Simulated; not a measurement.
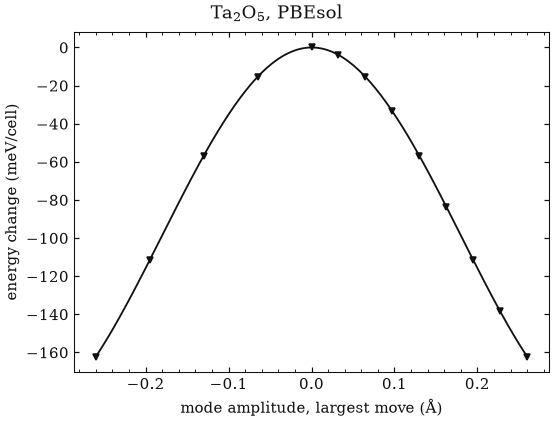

Plotted: energy change against mode amplitude for Ta₂O₅, space group I4/mmm (No. 139).

Starting cell:
```
CELL_PARAMETERS angstrom
-2.62037 2.62037 4.79144
2.62037 -2.62037 4.79144
2.62037 2.62037 -4.79144
ATOMIC_POSITIONS crystal
Ta 0.19664 0.19664 0.00000
Ta 0.80336 0.80336 0.00000
O 0.00000 0.00000 0.00000
O 0.50000 0.00000 0.00000
O 0.00000 0.50000 0.00000
O 0.00000 0.00000 0.50000
O 0.50000 0.50000 0.50000
```

Displacement pattern for amplitude 1 (x, y, z for each atom, in the order of the cell):
| atom | x | y | z |
| --- | --- | --- | --- |
| Ta1 | 0.00 | 0.00 | 0.00 |
| Ta2 | 0.00 | 0.00 | 0.00 |
| O3 | 0.00 | 0.00 | 0.00 |
| O4 | −0.26 | 0.26 | −0.93 |
| O5 | 0.26 | −0.26 | −0.93 |
| O6 | 0.26 | 0.26 | 0.93 |
| O7 | −0.26 | −0.26 | 0.93 |

Computed with an electronic-structure code: a normal mode of the cell frozen into a crystal at growing amplitude, by plane-wave density functional theory with PAW datasets, free energies less that of the undisturbed cell, pressure positive in compression; scalar-relativistic. Level: PBEsol, no spin polarisation.

wave cutoff 420 eV; k mesh 8×8×8; occupations Gaussian; smearing width 0.05 eV; k shift (0, 0, 0) (mesh steps); start relaxed.

The points at mode amplitude −0.195, −0.065, 0.13 and 0.26 follow from computed ones by symmetry.

From this curve and the settings, what does the calculation give for the force along the mode, pressure and gap on the k mesh at the same points?

The force along the mode goes from −0.65 eV/Å at mode amplitude −0.2600 Å to 0.65 eV/Å at 0.2600 Å, not monotonically, with a low of −0.86 eV/Å at −0.1950 Å and a high of 0.86 eV/Å at 0.1950 Å, and changes sign near 0.000 Å. The pressure goes from −3.433 GPa at mode amplitude −0.2600 Å to −3.433 GPa at 0.2600 Å, not monotonically, with a high of 0.000 GPa at 0.0000 Å. The gap on the k mesh stays open and runs from 1.899 eV at mode amplitude −0.2600 Å to 1.899 eV at 0.2600 Å, with its least value, 1.638 eV, at 0.0000 Å.

| mode amplitude, largest move (Å) | force along the mode (eV/Å) | pressure (GPa) | gap on the k mesh (eV) |
| --- | --- | --- | --- |
| −0.2600 | −0.65 | −3.433 | 1.899 |
| −0.1950 | −0.86 | −2.003 | 1.795 |
| −0.1300 | −0.78 | −0.917 | 1.712 |
| −0.0650 | −0.46 | −0.233 | 1.658 |
| 0.0000 | 0.00 | 0.000 | 1.638 |
| 0.0325 | 0.24 | −0.058 | 1.643 |
| 0.0650 | 0.46 | −0.233 | 1.658 |
| 0.0975 | 0.65 | −0.521 | 1.681 |
| 0.1300 | 0.78 | −0.917 | 1.712 |
| 0.1625 | 0.85 | −1.413 | 1.750 |
| 0.1950 | 0.86 | −2.003 | 1.795 |
| 0.2275 | 0.79 | −2.679 | 1.845 |
| 0.2600 | 0.65 | −3.433 | 1.899 |

Time and hardware: 9 of the runs behind this (PBEsol single point; inputs of 7 atoms) needed 12 to 20 s of wall time each (median 12 s), on 2 threads of Arm Neoverse N1 or Arm Neoverse V2. Launch command: `dft run input.yaml --threads 2 --pin off --max-ram 5120MiB --backend cpu --events-out ev --progress --plain --runs-dir out`. The hosts were shared, and the program was a development build.
